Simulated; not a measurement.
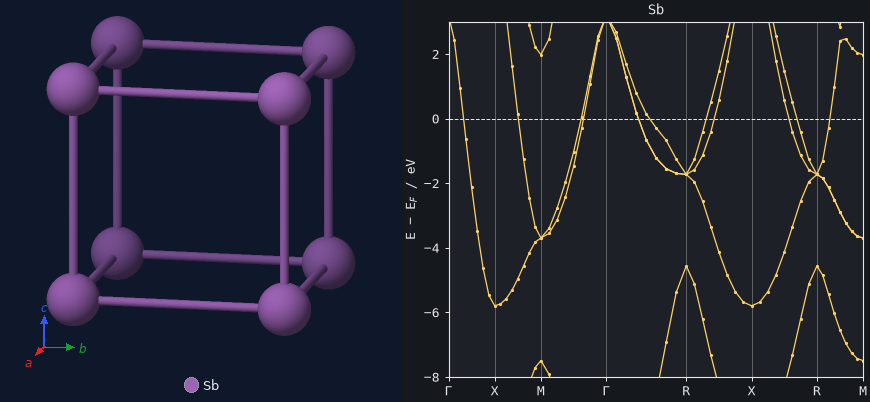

Band structure of Sb, space group Pm-3m (No. 221), 1 atom in the cell, beside the structure. DFT, PBEsol, PAW with the program's default frozen-core files, scalar-relativistic, no spin polarisation, 12×12×12 k mesh, 420 eV cutoff, Fermi-Dirac smearing of 0.05 eV. Energies are counted from the Fermi level. The path runs straight from each named point to the next.

A metal: 3 bands cross the Fermi level along this path. Bands cross the Fermi level on every line of the path. At M the nearest levels lie 3.69 eV below and 1.98 eV above the Fermi level.

Run time: the run behind this took 6.1 s of wall time on one thread (processor not recorded). The program was a development build.
